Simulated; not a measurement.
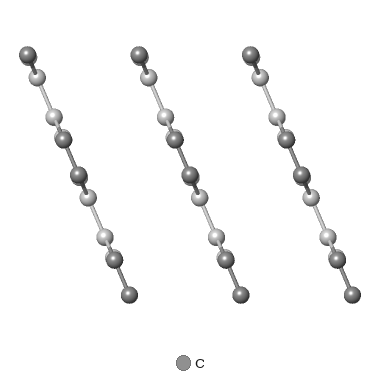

The system is CO on a C(110) slab cut from the R-3m phase, its upper half relaxed before the scan (40 atoms of substrate and one adsorbate in a 2 × 2 cell); the picture shows it without the atoms that are moved over the map. CO (O end down) is moved over the surface cell at a fixed height above a rigid substrate; the origin of the map has the adsorbate above C33; the height is held at 3.00 Å. Places are given modulo a cell vector. The map is drawn in real space over the plane of the surface. Grid: 4 × 4 points. Places are given in fractions of the 1 × 1 surface cell. Energies are in meV, from the lowest grid point. At a fixed height the lowest place need not be the adsorption site. Theory: DFT PBE+D3(BJ), scalar-relativistic, plane waves, PAW. Settings: cutoff 420 eV, k-mesh 4×4×1, gaussian smearing 0.05 eV, no spin polarisation.

Range: position of O41 along the first surface vector from 0.00 to 0.75; position of O41 along the second surface vector from 0.00 to 0.75.

> What will the energy surface look like?

The lowest grid point is at (2/4, 3/4) of the cell vectors. The highest grid point, (0/4, 1/4) of the cell vectors, lies 57.5 meV above the lowest.

```csv
"second ↓, first →",0/4,1/4,2/4,3/4
3/4,10.3,0.2,0.0,10.2
2/4,15.1,14.8,1.1,1.4
1/4,57.5,38.1,8.7,25.5
0/4,51.4,20.7,7.8,36.5
```

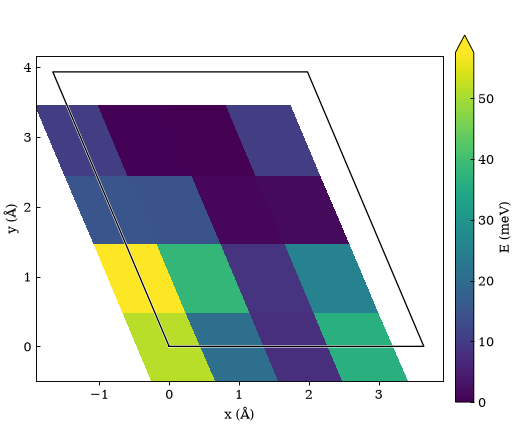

In the figure: one coloured cell a grid point, the outline of one cell of the plane, one colour for all values above the top of the scale.

The whole map (16 points run) took 26 min on 4 threads of Arm Neoverse N1, on a shared host.

PAW datasets: the set soft_1.
